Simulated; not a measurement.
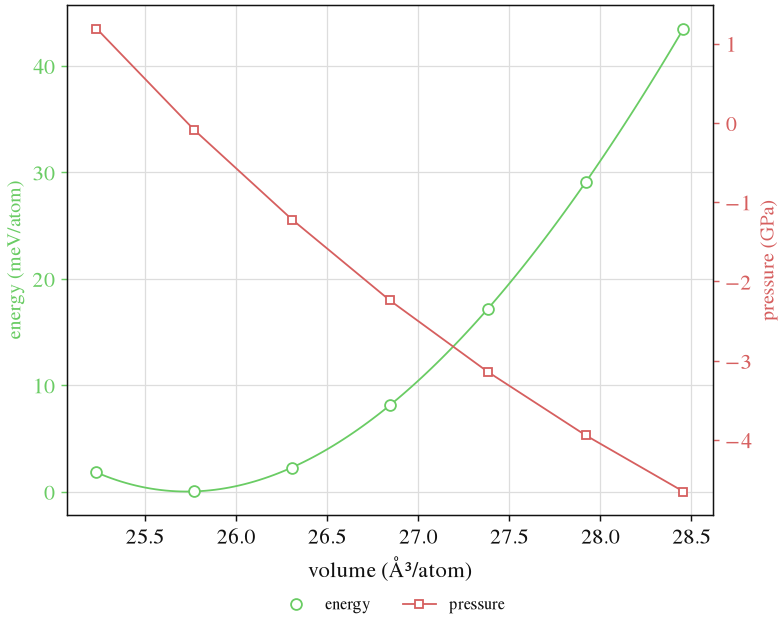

Caption: Energy and pressure against volume for GaSe, space group R3m (No. 160).

A third-order Birch–Murnaghan fit gives V0 = 25.73 Å³/atom, B0 = 58.2 GPa and B′ = 4.6. The energy is 1.80 meV/atom at volume 25.23 Å³/atom and 43.50 meV/atom at 28.46 Å³/atom; the lowest computed point is at volume 25.77 Å³/atom (0.01 meV/atom). The pressure falls from 1.19 GPa at volume 25.23 Å³/atom to −4.65 GPa at 28.46 Å³/atom, and changes sign near 25.73 Å³/atom.

Method: all-electron LAPW DFT, no spin polarisation; energies at scaled volumes of the given cell, shape and fractions fixed, counted from the fit's minimum, third-order Birch-Murnaghan fit. Level: LDA.

- k mesh: 8×8×8
- occupations: Fermi–Dirac
- smearing width: 0.05 eV
- potentials: all electron LAPW, scalar relativistic
- program settings: basis error eV/atom 0.002

Cell as given: a = 8.973 Å, b = 8.973 Å, c = 8.973 Å, α = 24.28°, β = 24.28°, γ = 24.28°; 4 atoms.

Keep in mind: the atomic fractions, and in a volume scan the shape, are frozen while scaling, which makes layered, chain and framework solids too stiff.

A run of the LDA equation of state behind this (4 atoms in its input) took 4.9 min of wall time on 2 threads of Intel Xeon 6975P-C (Granite Rapids). The host was shared, so the time is rough. The program was a development build.
